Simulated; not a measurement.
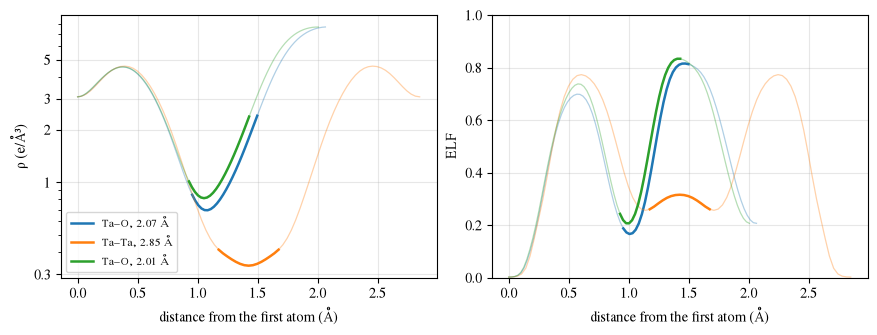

*TaO2. Valence pseudo-density and ELF along straight lines between neighbouring atoms. Thin, pale parts lie inside the atomic spheres.*

Space group P4₂/mnm; a structure from a database of computed crystals, not necessarily the ambient phase.

The calculation used an electronic-structure code, DFT PBEsol, scalar-relativistic, plane waves, PAW.

In a PAW calculation such maps are meaningful between the atoms, not at the nuclei.

> Compare the contacts.

Ta–O (2.07 Å): the density is about 0.71 e/Å³ at the midpoint; the ELF peaks at about 0.80 in the valence shell of O, 0.6 Å from its nucleus, and drops to about 0.15 between the two atoms: no localised pair shows between them.
Ta–Ta (2.85 Å): the density is about 0.34 e/Å³ at the midpoint; the ELF is about 0.30 at the midpoint.
Ta–O (2.01 Å): the density is about 0.84 e/Å³ at the midpoint; the ELF peaks at about 0.85 in the valence shell of O, 0.6 Å from its nucleus, and drops to about 0.20 between the two atoms (no localised pair shows between them).

Run time: a run of the PBEsol cell relaxation behind this (6 atoms in its input) took 92 s on one thread of Intel Xeon Platinum 8488C (Sapphire Rapids), with a peak memory of 0.51 GiB. The host was shared, so the time is rough. The program was a development build.
